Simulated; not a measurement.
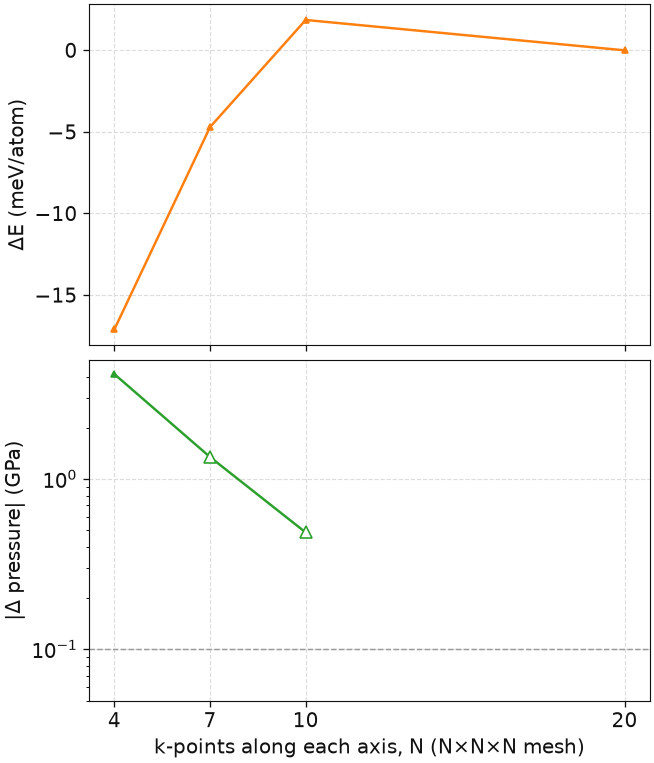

Scan of the k-point mesh.
- system: CrN (Fm-3m, 2 atoms in the cell)
- method: DFT, PBE, PAW with the program's default frozen-core files, scalar-relativistic; cutoff 420 eV, Fermi–Dirac smearing of 0.05 eV, collinear spins
ΔE is the free energy less its value at the densest setting, 20×20×20.
Dashed lines or grey bands mark the tolerance: 0.1 GPa.
On logarithmic panels, open markers lie below the reference value and filled ones above.

**What is enough for the free energy to 1 meV/atom?**

The free energy at the last setting but one, 10×10×10, is still more than 1 meV/atom from the densest setting's value, so the scan doesn't show it converged. It is off by −17 meV/atom at 4×4×4, −4.7 meV/atom at 7×7×7 and +1.9 meV/atom at 10×10×10. The energy doesn't approach its limit from one side: k-point sampling isn't variational.

**And the pressure, to 0.1 GPa?**

The pressure at the last setting but one, 10×10×10, is still more than 0.1 GPa from the densest setting's value, so the scan doesn't show it converged. It is off by 4.1 GPa at 4×4×4, 1.3 GPa at 7×7×7 and 0.49 GPa at 10×10×10.

Time and hardware: 4 timed runs behind this (inputs of 2 atoms) needed 3.1 to 15 s of wall time each, on one thread (processor not recorded). The program was a development build.
